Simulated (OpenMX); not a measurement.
System: Nb₂InS₄ (slab).

```
CELL_PARAMETERS angstrom
3.33886 0.00000 0.00000
-1.66943 2.89154 0.00000
0.00000 0.00000 26.87560
ATOMIC_POSITIONS crystal
S 0.33333 0.66667 0.27906
Nb 0.66667 0.33333 0.33729
S 0.33333 0.66667 0.39553
In 0.33333 0.66667 0.50000
S 0.33333 0.66667 0.60447
Nb 0.66667 0.33333 0.66271
S 0.33333 0.66667 0.72094
```

Theory: OpenMX 3.8.5, Kohn-Sham DFT of a periodic cell, PBE, OpenMX 2013 PBE set.

> Predict the valence pseudo-density between the atoms.

Nb–S (2.48 Å): ρ at the midpoint is about 0.49 e/Å³.
In–S (2.81 Å): ρ at the midpoint is about 0.25 e/Å³.

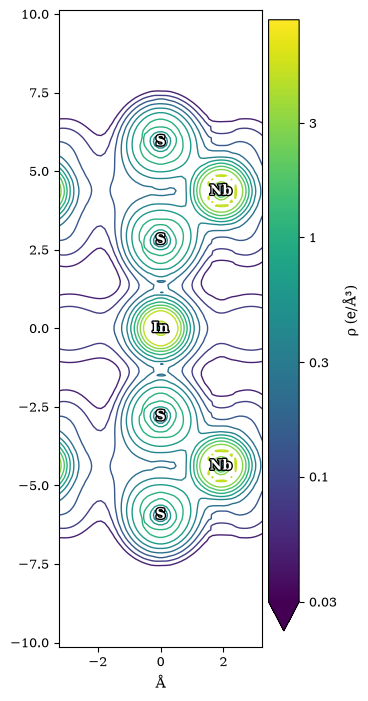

Computed valence pseudo-density on the (110) plane of the calculation cell, a cut from vacuum to vacuum. 

Time and hardware: the PBE single point behind this (7 atoms in its input) needed 6.5 min of wall time on one thread of Arm Neoverse V1. Launch command: `openmx Nb2InS4.dat -nt 1 > Nb2InS4.std`. The host was shared with other jobs, which can slow a run.
